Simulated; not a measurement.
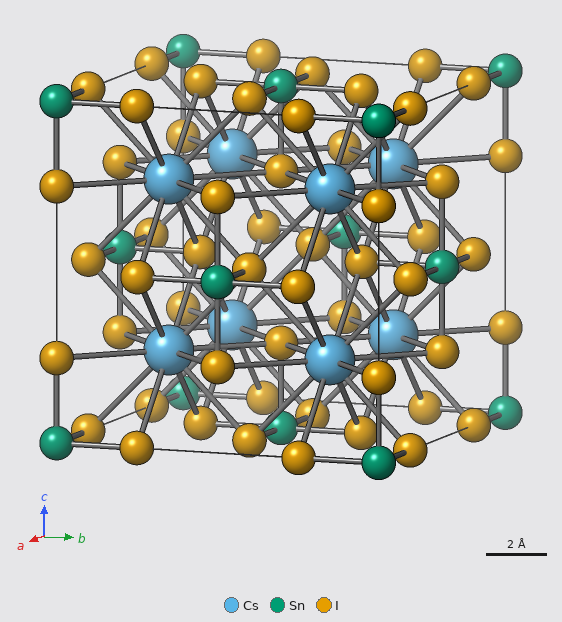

*The structure as given in the input (ball-and-stick view of the cell 4 times as large as that of the calculation, set on its symmetry axes, seen slightly off an axis).*

## Cs2SnI6: field-gradient calculation

System: Cs2SnI6 (Fm-3m, 9 atoms in the cell).
Method: DFT, LDA, plane-wave PAW, default files, scalar-relativistic, frozen cores, no spin polarisation.

It belongs to a series of runs on one base structure; here: functional LDA at the relaxed positions. Figures and captions count atoms from 1; the log counts them from 0 in places.

## Output
```
Warning: [file] the record states the generating functional pbe (its physics header spells it `PBE`), which answers neither for hamiltonian.xc's functional nor for the lda family's, and the run keeps its frozen core as the file was made (hamiltonian.pseudopotentials.frozen_core says where one is remade) — results may be inconsistent (PPs are generated against a specific XC)
Warning: [file] the record states the generating functional pbe (its physics header spells it `PBE`), which answers neither for hamiltonian.xc's functional nor for the lda family's, and the run keeps its frozen core as the file was made (hamiltonian.pseudopotentials.frozen_core says where one is remade) — results may be inconsistent (PPs are generated against a specific XC)
Warning: [file] the record states the generating functional pbe (its physics header spells it `PBE`), which answers neither for hamiltonian.xc's functional nor for the lda family's, and the run keeps its frozen core as the file was made (hamiltonian.pseudopotentials.frozen_core says where one is remade) — results may be inconsistent (PPs are generated against a specific XC)
Sn, I, Cs: output.efg is read without spin–orbit coupling, which moves field gradients at and beside such atoms by some per cent and up to a factor of two; PAW files take it under magnetization.noncollinear and magnetization.spin_orbit
Engine: dft, x86_64-unknown-linux-gnu
Pseudopotentials: kind: paw
Pseudopotential: Cs, paw, valence charge 9, recommended cutoff 420 eV (normal), Cs.paw
Pseudopotential: Sn, paw, valence charge 14, recommended cutoff 420 eV (normal), Sn.paw
Pseudopotential: I, paw, valence charge 17, recommended cutoff 420 eV (normal), I.paw
Functional definition: SPW92
  exchange = slater_x
  correlation = pw_c
Crystal: 9 atoms, lattice volume = 393.259 Å³
Basis set: ecut = 420 eV, 7727 PW (Γ)
Bands: 81, of which v1, the nominal top of the filled ones, is band 67 counted from 1 (66 counted from 0)
Symmetry: 48 space group operations
Space group: Fm-3m (ITA 225), of the structure as read, at distance tolerance 7.3e-5 Å
k-points: 10 of 125
Non-local potential: Cs, projectors of the file, l = 0: 3, l = 1: 2, l = 2: 2, l = 3: 2
Non-local potential: Sn, projectors of the file, l = 0: 2, l = 1: 2, l = 2: 2, l = 3: 2
Non-local potential: I, projectors of the file, l = 0: 2, l = 1: 2, l = 2: 2, l = 3: 2
PAW form: soft (Blöchl's): semilocal exchange-correlation on the pseudo side does not see the compensation charge
PAW frozen core: Cs, as the file was generated: the input asks for it (`frozen_core: stored`)
PAW frozen core: Sn, as the file was generated: the input asks for it (`frozen_core: stored`)
PAW frozen core: I, as the file was generated: the input asks for it (`frozen_core: stored`)
PAW one-centre angular grid: Cs, 194 points (default); XC on 64 Gauss nodes
PAW one-centre angular grid: Sn, 590 points (default); XC on 64 Gauss nodes
PAW one-centre angular grid: I, 590 points (default); XC on 64 Gauss nodes
Initial density: superposition of atomic densities (neutral atoms: chi_scale 0, normalization atom), corrected by the library's trained network
Initial wavefunctions: pseudopotential atomic-orbital guess
Functional: x = slater, c = lda
SCF iter   1: F=—  HF=-61032.663441 eV  |F-HF|=—  |Δ(HF+E_count)|=         —  Δρ=3.90e-3  dr2=3.13e-2  ethr=1.77e-3  ⟨swp⟩=7.6  Hψ=3893  notcnv=0  defer=24
preconditioner: auto → Resta (q_TF=auto, 2.280 Å⁻¹)  ε∞=3.2  [insulator: Δε(μ)=0.259 eV  Ē_g=9.868 eV  σ=0.020 eV  W_gap=0.88  n_scr=64 (ndim 8)  ℏωp=14.5 eV  f_vac=0.059  D(μ)=0.74/eV (n_scr^D=0)  ε∞_Penn≈3.2]
SCF iter   2: F=—  HF=-61032.660271 eV  |F-HF|=—  |Δ(HF+E_count)|=   3.17e-3  Δρ=2.01e-3  dr2=9.01e-3  ethr=2.33e-5  ⟨swp⟩=2.9  Hψ=1414  notcnv=0  defer=81
SCF iter   3: F=—  HF=-61032.660043 eV  |F-HF|=—  |Δ(HF+E_count)|=   2.28e-4  Δρ=2.80e-4  dr2=6.72e-4  ethr=6.72e-6  ⟨swp⟩=3.0  Hψ=1092  notcnv=0  defer=81
SCF iter   4: F=—  HF=-61032.659986 eV  |F-HF|=—  |Δ(HF+E_count)|=   5.69e-5  Δρ=1.07e-4  dr2=9.41e-5  ethr=5.02e-7  ⟨swp⟩=2.0  Hψ=1099  notcnv=0  defer=81
SCF iter   5: F=—  HF=-61032.659964 eV  |F-HF|=—  |Δ(HF+E_count)|=   2.19e-5  Δρ=3.05e-5  dr2=6.32e-6  ethr=7.03e-8  ⟨swp⟩=2.1  Hψ=1398  notcnv=0  defer=81
SCF iter   6: F=—  HF=-61032.659965 eV  |F-HF|=—  |Δ(HF+E_count)|=   1.10e-6  Δρ=9.51e-6  dr2=6.70e-7  ethr=4.72e-9  ⟨swp⟩=2.9  Hψ=1412  notcnv=0  defer=81
SCF iter   7: F=-61032.659966 eV  HF=-61032.659966 eV  |F-HF|=7.28e-10  |Δ(HF+E_count)|=   2.55e-8  Δρ=2.03e-6  dr2=2.95e-8  ethr=7.46e-11  ⟨swp⟩=15.3  Hψ=4448  notcnv=0
SCF 1 converged in 7 iterations: F = -61032.659966 eV  dr2 = 2.95e-8
  greatest PAW one-centre occupation: 1.000 electrons in one spin orbital (limit 2), on the I atom at site 5 (counted from 0), in its partial waves of l = 2
```

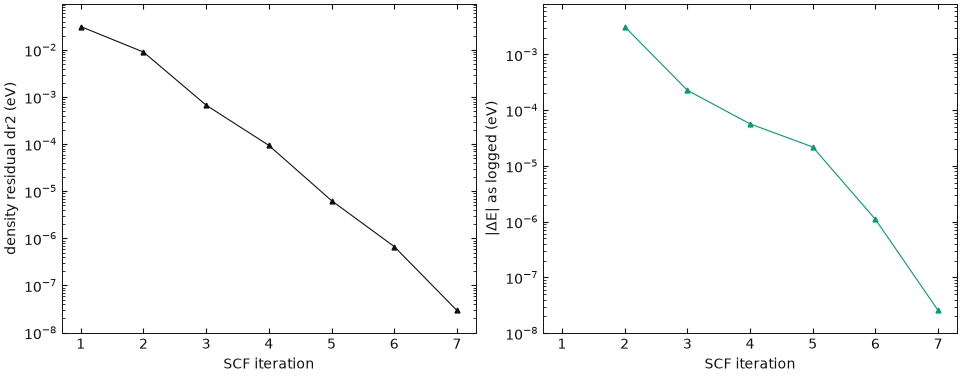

*Convergence of the self-consistent field: density residual dr2 and size of the energy change against the SCF iteration.*

The residual falls at every step.

```
SCF converged after 7 iterations
Free energy (F): -61032.659966 eV
Harris-Foulkes:  -61032.659966 eV  (|F-HF|=7.28e-10)
Internal energy: -61032.658796 eV  (E = F + TS)
E sigma→0 (E₀):  -61032.659381 eV
Entropy (-TS):   -0.001169 eV (-0.130 meV/atom)
Fermi energy:    4.438712 eV
--- Per-component energies (eV) ---
  E_band       = -2611.666694
  E_kinetic    = 1608.137614
  E_local      = -15221.959550  (includes V_loc(G=0)·N_el)
  E_nonlocal   = -516.847914
  E_hartree    = 7783.365887
  E_xc         = -1486.489593
  E_vxc        = -1121.587028  (∫ρ·V_xc dr)
  E_paw        = -41764.752268  (= ΣΔE_a)
  E_vpaw       = -2926.139514  (= ΣTr[D̂ρ^β])
  E_aug_tail   = -0.000156  (compensation charges beyond the density's cutoff)
  E_ewald      = -11434.112817
  E_smearing   = -0.001169  (= −TS)
  E_closure    = -0.000000  (closes the sum)
  Σ components = -61032.659966   (vs F -61032.659966, Δ=0.00e0)
--- Forces (eV/Å), atoms counted from 1 ---
  atom   1  Cs    -0.00000000     0.00000000    -0.00000000
  atom   2  Cs    -0.00000000     0.00000000    -0.00000000
  atom   3  Sn     0.00000000    -0.00000000    -0.00000000
  atom   4  I     -0.16545456    -0.00000000    -0.00000000
  atom   5  I     -0.00000000    -0.16545456    -0.00000000
  atom   6  I      0.16545456     0.00000000     0.00000000
  atom   7  I     -0.00000000     0.16545456     0.00000000
  atom   8  I     -0.00000000     0.00000000    -0.16545456
  atom   9  I     -0.00000000    -0.00000000     0.16545456
  max |Σ_I F_I| component: 1.11e-16 eV/Å
--- Stress (GPa, compression-positive) ---
       -1.443592       0.000000      -0.000000
       -0.000000      -1.443592       0.000000
        0.000000       0.000000      -1.443592
  P = ⅓ Tr σ = -1.4436 GPa (-14.436 kbar)
--- PAW observables at the nuclei: V_zz in 10²¹ V/m², potentials from the cell's mean, atoms counted from 1 ---
  atom   1  Cs V_zz =    +0.000000   η = 0.0000   by run symmetry: forbidden   C_q = -0.0000 MHz
            electrostatic potential = -9374.414710 V   contact ρ = none
  atom   2  Cs V_zz =    +0.000000   η = 0.0000   by run symmetry: forbidden   C_q = -0.0000 MHz
            electrostatic potential = -9374.414710 V   contact ρ = none
  atom   3  Sn V_zz =    +0.000000   η = 0.0000   by run symmetry: forbidden   C_q = -0.0000 MHz
            electrostatic potential = -8166.930202 V   contact ρ = none
  atom   4  I  V_zz =   +56.548380   η = 0.0000   by run symmetry: allowed   C_q = -941.0264 MHz
            electrostatic potential = -8886.886699 V   contact ρ = none
  atom   5  I  V_zz =   +56.548380   η = 0.0000   by run symmetry: allowed   C_q = -941.0264 MHz
            electrostatic potential = -8886.886699 V   contact ρ = none
  atom   6  I  V_zz =   +56.548380   η = 0.0000   by run symmetry: allowed   C_q = -941.0264 MHz
            electrostatic potential = -8886.886699 V   contact ρ = none
  atom   7  I  V_zz =   +56.548380   η = 0.0000   by run symmetry: allowed   C_q = -941.0264 MHz
            electrostatic potential = -8886.886699 V   contact ρ = none
  atom   8  I  V_zz =   +56.548380   η = 0.0000   by run symmetry: allowed   C_q = -941.0264 MHz
            electrostatic potential = -8886.886699 V   contact ρ = none
  atom   9  I  V_zz =   +56.548380   η = 0.0000   by run symmetry: allowed   C_q = -941.0264 MHz
            electrostatic potential = -8886.886699 V   contact ρ = none
--- Band table (eV; the first three rows and the last of 10) ---
  k-point 0: bands = ["-39.3411", "-39.3405", "-39.3405", "-39.3405", "-39.3404", "-39.3404", "-39.2893", "-39.2893", "-39.2893", "-39.2887", "-39.2887", "-39.2887", "-39.2885", "-39.2885", "-39.2885", "-39.2878", "-39.2878", "-39.2878", "-39.1450", "-39.1448", "-39.1448", "-39.1448", "-39.1447", "-39.1447", "-39.1439", "-39.1439", "-39.1436", "-39.1436", "-39.1436", "-39.1432", "-16.9163", "-16.9163", "-16.8664", "-16.8664", "-16.8664", "-16.0374", "-16.0333", "-7.8706", "-7.1238", "-7.1238", "-7.1238", "-6.7908", "-6.7908", "-2.8797", "-2.8797", "-2.8797", "-2.8213", "-2.8213", "-2.8213", "-2.5603", "1.1376", "1.1376", "1.1376", "2.3498", "2.3498", "2.3498", "3.5425", "3.5425", "3.5425", "3.7816", "3.7816", "3.9312", "3.9312", "3.9312", "4.1800", "4.3984", "4.3984", "4.3984", "8.1541", "8.1541", "8.1541", "8.1923", "8.7084", "8.7084", "8.8645", "9.3249", "9.3249", "9.3249", "10.1415", "10.1415", "10.1415"]
  k-point 1: bands = ["-39.3411", "-39.3406", "-39.3405", "-39.3405", "-39.3404", "-39.3404", "-39.2893", "-39.2892", "-39.2892", "-39.2887", "-39.2886", "-39.2886", "-39.2885", "-39.2885", "-39.2884", "-39.2879", "-39.2879", "-39.2879", "-39.1449", "-39.1448", "-39.1447", "-39.1447", "-39.1447", "-39.1447", "-39.1438", "-39.1438", "-39.1436", "-39.1436", "-39.1436", "-39.1432", "-16.9163", "-16.9163", "-16.8664", "-16.8664", "-16.8664", "-16.0370", "-16.0336", "-7.8362", "-7.1867", "-7.1026", "-7.1026", "-6.8192", "-6.8192", "-2.8657", "-2.8657", "-2.8455", "-2.8172", "-2.8172", "-2.8057", "-2.4754", "1.0026", "1.2635", "1.2635", "2.3117", "2.4114", "2.4114", "3.3829", "3.3829", "3.3996", "3.5206", "3.5206", "3.6108", "3.9595", "3.9595", "4.2513", "4.2513", "4.3023", "4.6663", "7.9998", "8.5463", "8.5463", "8.5810", "8.9547", "8.9547", "9.1254", "9.5802", "9.6476", "9.6476", "10.0837", "10.2441", "10.2441"]
  k-point 2: bands = ["-39.3410", "-39.3407", "-39.3405", "-39.3405", "-39.3404", "-39.3404", "-39.2891", "-39.2890", "-39.2890", "-39.2889", "-39.2888", "-39.2888", "-39.2883", "-39.2883", "-39.2883", "-39.2881", "-39.2881", "-39.2880", "-39.1449", "-39.1448", "-39.1447", "-39.1447", "-39.1447", "-39.1447", "-39.1438", "-39.1438", "-39.1437", "-39.1437", "-39.1435", "-39.1433", "-16.9163", "-16.9163", "-16.8664", "-16.8664", "-16.8664", "-16.0359", "-16.0346", "-7.7632", "-7.3041", "-7.0553", "-7.0553", "-6.8781", "-6.8781", "-2.8365", "-2.8365", "-2.8171", "-2.8171", "-2.7966", "-2.7746", "-2.3302", "0.8005", "1.5420", "1.5420", "2.3122", "2.5631", "2.5631", "2.8337", "2.9998", "2.9998", "3.1219", "3.1219", "3.7955", "3.9555", "3.9555", "4.0737", "4.1131", "4.1131", "5.1615", "7.6687", "9.1666", "9.1666", "9.2332", "9.3865", "9.4197", "9.4197", "9.9902", "9.9902", "10.2572", "10.5984", "10.6287", "10.6287"]
  k-point 9: bands = ["-39.3409", "-39.3407", "-39.3405", "-39.3405", "-39.3405", "-39.3404", "-39.2892", "-39.2890", "-39.2888", "-39.2887", "-39.2886", "-39.2886", "-39.2886", "-39.2885", "-39.2884", "-39.2883", "-39.2881", "-39.2880", "-39.1449", "-39.1448", "-39.1448", "-39.1447", "-39.1447", "-39.1447", "-39.1438", "-39.1438", "-39.1437", "-39.1436", "-39.1435", "-39.1434", "-16.9163", "-16.9163", "-16.8664", "-16.8664", "-16.8664", "-16.0355", "-16.0348", "-7.7218", "-7.2477", "-7.1420", "-7.1025", "-6.9230", "-6.8388", "-2.8152", "-2.8131", "-2.8033", "-2.7940", "-2.7860", "-2.7827", "-2.2371", "1.0960", "1.3170", "1.5134", "2.1952", "2.4291", "2.7175", "2.8235", "2.8930", "3.1433", "3.2171", "3.3412", "3.4679", "3.5310", "3.6637", "3.7753", "3.9289", "4.1214", "5.5372", "8.4130", "8.7823", "9.0818", "9.8792", "10.0444", "10.1025", "10.1948", "10.2442", "10.2924", "10.3985", "10.9689", "11.0204", "11.1025"]
--- Löwdin populations: 9 sites ---
  site symbol       q [e]
     0     Cs      8.3027
     1     Cs      8.3027
     2     Sn     13.5151
     3      I     17.2553
     4      I     17.2553
     5      I     17.2553
     6      I     17.2553
     7      I     17.2553
     8      I     17.2553
  spilling = 0.002594 (of n_electrons = 134.000000)
```

## File populations.tsv
```
# site	symbol	l	j	q
# orbitals = lowdin
# n_electrons = 134.000000
# spilling = 0.002594
0	Cs	0_5S	-	1.996279
0	Cs	0_6S	-	0.313961
0	Cs	1_5P	-	5.992502
1	Cs	0_5S	-	1.996279
1	Cs	0_6S	-	0.313961
1	Cs	1_5P	-	5.992502
2	Sn	0_5S	-	1.415895
2	Sn	1_5P	-	2.100327
2	Sn	2_4D	-	9.998923
3	I	0_5S	-	1.929051
3	I	1_5P	-	5.326807
3	I	2_4D	-	9.999440
4	I	0_5S	-	1.929051
4	I	1_5P	-	5.326807
4	I	2_4D	-	9.999440
5	I	0_5S	-	1.929051
5	I	1_5P	-	5.326807
5	I	2_4D	-	9.999440
6	I	0_5S	-	1.929051
6	I	1_5P	-	5.326807
6	I	2_4D	-	9.999440
7	I	0_5S	-	1.929051
7	I	1_5P	-	5.326807
7	I	2_4D	-	9.999440
8	I	0_5S	-	1.929051
8	I	1_5P	-	5.326807
8	I	2_4D	-	9.999440
```

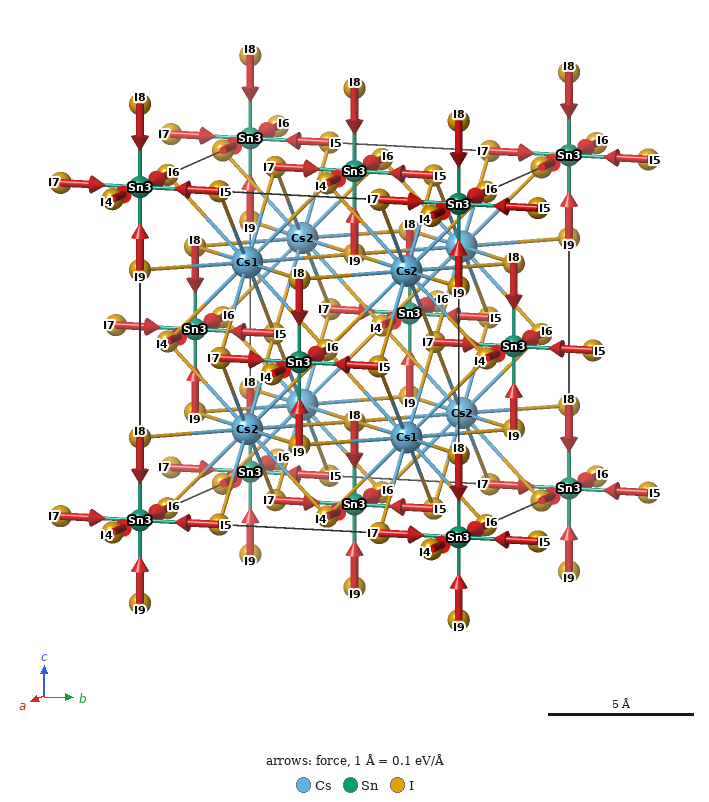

*Forces on the atoms as red arrows (ball-and-stick view of the cell 4 times as large as that of the calculation, set on its symmetry axes, seen slightly off an axis; bonded neighbours outside the cell are drawn too; atoms are numbered from 1 in the order of the input).*

The largest act on all 6 I atoms (0.17 eV/Å). The geometry is not a stationary point of this energy.

This output came from the following input.

## Input
```yaml
crystal:
  lattice:
    - [0.0, 5.815, 5.815]
    - [5.815, 0.0, 5.815]
    - [5.815, 5.815, 0.0]
  atoms:
    - { symbol: Cs, position: [0.25, 0.25, 0.25] }
    - { symbol: Cs, position: [0.75, 0.75, 0.75] }
    - { symbol: Sn, position: [0.0, 0.0, 0.0] }
    - { symbol: I, position: [0.7512468975, 0.2487531025, 0.2487531025] }
    - { symbol: I, position: [0.2487531025, 0.7512468975, 0.2487531025] }
    - { symbol: I, position: [0.2487531025, 0.7512468975, 0.7512468975] }
    - { symbol: I, position: [0.7512468975, 0.2487531025, 0.7512468975] }
    - { symbol: I, position: [0.2487531025, 0.2487531025, 0.7512468975] }
    - { symbol: I, position: [0.7512468975, 0.7512468975, 0.2487531025] }
kpoints:
  mp_grid: { grid: [5, 5, 5] }
scf:
  occupations: { method: fermi_dirac, width: 0.02 }
hamiltonian:
  xc: lda
  pseudopotentials: { kind: paw, frozen_core: stored }
output:
  forces: true
  stress: true
  populations: true
  efg:
    quadrupole_moments_barn: { Cs: -0.00343, Sn: -0.132, I: -0.68822 }
```

Run as:
```bash
dft run input.yaml --threads 4 --pin off --max-ram 8192MiB --backend cpu --events-out ev --progress --plain --runs-dir out
```

## Key numbers

- outcome: converged
- space group (tolerance 0.01 Å): Fm-3m (225)
- electrons treated: 134
- free energy: −61032.6600 eV
- Fermi energy: 4.439 eV
- pressure: −1.44 GPa
- field gradient V_zz (10²¹ V/m²): Cs 0.0000, Cs 0.0000, Sn 0.0000, I 56.55, I 56.55, I 56.55, I 56.55, I 56.55 (the first 8 of 9 sites)
- largest force (length of the vector), held atoms and coordinates included: 0.165 eV/Å
- hardware: 4 threads of AMD EPYC (Zen 3), 189 GiB of memory available, shared host
- wall time: 16 s (CPU time 56 s)
- peak memory: 1.1 GiB

## Notes

The program warns: the field gradients leave out spin–orbit coupling; the PAW datasets were made with another functional.
